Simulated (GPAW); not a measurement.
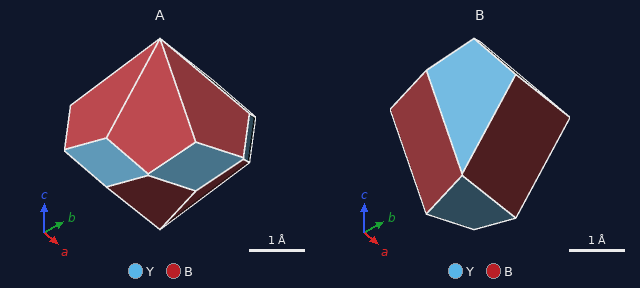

Computed Voronoi cells of the 2 sites of this structure, drawn to one scale and in one orientation; each face has the colour of the neighbour behind it.

YB2, space group P6/mmm (No. 191), a = 3.304 Å, b = 3.304 Å, c = 3.846 Å, α = 90.00°, β = 90.00°, γ = 120.00°

| site | Wyckoff | x | y | z |
| --- | --- | --- | --- | --- |
| Y | 1a | 0.0000 | 0.0000 | 0.0000 |
| B | 2d | 0.6667 | 0.3333 | 0.5000 |

Source: an entry of the Crystallography Open Database, as set up for an electronic-structure calculation.

Question: Which cell belongs to which site?

Answer: A is Y (18 faces above 1 % of the solid angle, 15.2 Å³, mostly facing B); B is B (9 faces above 1 % of the solid angle, 10.6 Å³, facing B 58 %, Y 42 %).

Timing: the PBE single point behind this (3 atoms in its input) took 37 s on one thread of Arm Neoverse V1. The host was shared, so the time is rough.
